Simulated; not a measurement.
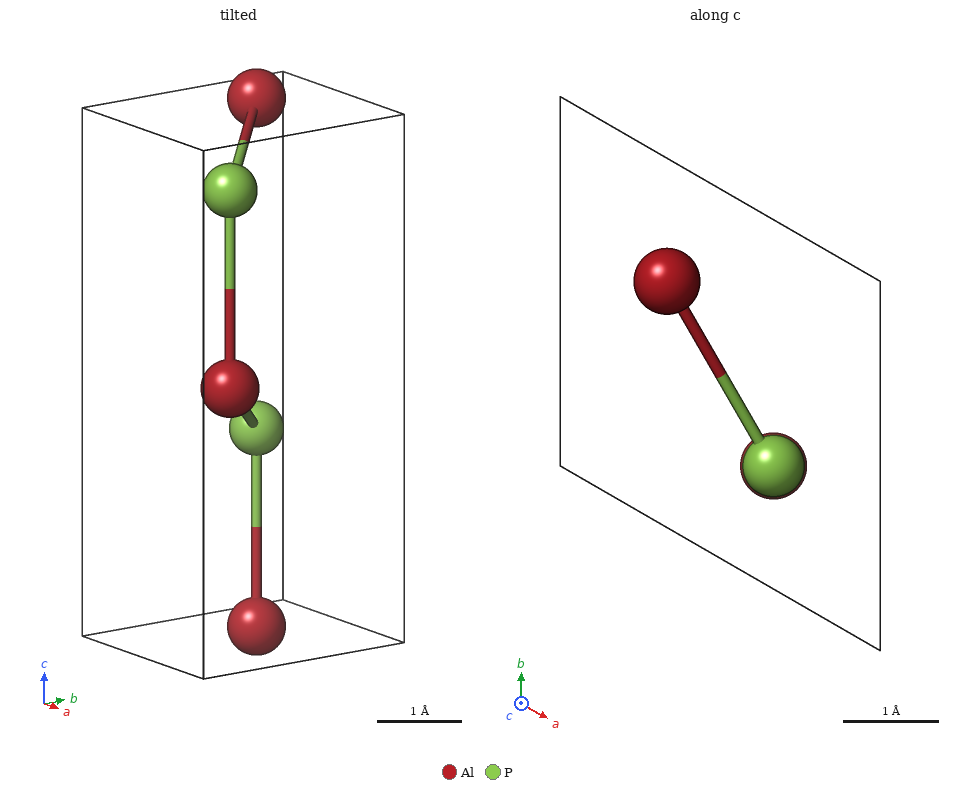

View slightly off an axis and along the c axis, drawn as a ball-and-stick model. The wireframe shows the conventional unit cell. Cell: a = 3.89 Å, b = 3.89 Å, c = 6.38 Å, α = 90.00°, β = 90.00°, γ = 120.00°.

The structure comes from a structure listed in the Materials Project. Earlier steps of the study may have refined or changed the cell and positions. The program was used for an electronic-structure calculation on it.

> Explain the picture.

The solid is AlP. It is primitive hexagonal, space group P6_3mc (No. 186). In terms of structure types, this is wurtzite. Content of the cell: 2 Al, 2 P (Z = 2). The neighbours of Al are four P in a tetrahedral arrangement at about 2.4 Å. The neighbours of P are four Al in a tetrahedral arrangement at about 2.4 Å. The bonds build a three-dimensional framework.

Computational set-up: unnamed code, DFT PBE, scalar-relativistic, plane waves, PAW, 420 eV cutoff, 12×12×4 k-mesh, Gaussian smearing of 0.02 eV, no spin polarisation.

> What is the band gap, if any?

A semiconductor at this level, with a gap of 1.96 eV, indirect.

> What does a Bader analysis give?

Al +2.09 e; P -2.09 e.

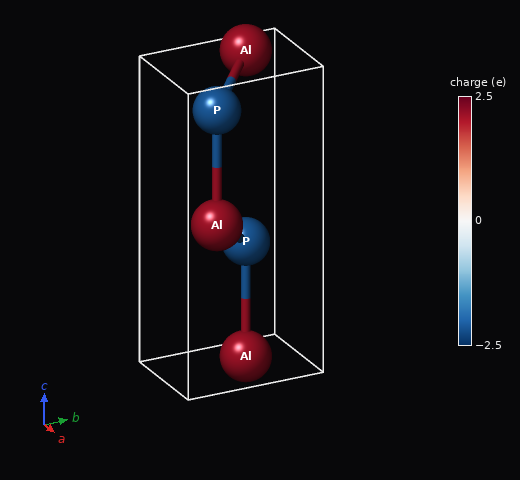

The atoms coloured by those charges. The run's cell of 4 atoms is drawn.

> Is this an equilibrium geometry for the method given?

Yes. All forces vanish to within 0.01 eV/Å. The pressure is 0.0 GPa, close to zero.

Timing: the PBE single point behind this (4 atoms in its input) took 1.8 min on one thread of Intel Xeon at 2.7 GHz, with a peak memory of 0.42 GiB. Command: `dft run input.yaml --threads 1 --pin off --max-ram 2560MiB --backend cpu --events-out ev --progress --plain --runs-dir out`. The host was shared, and the program was a development build.
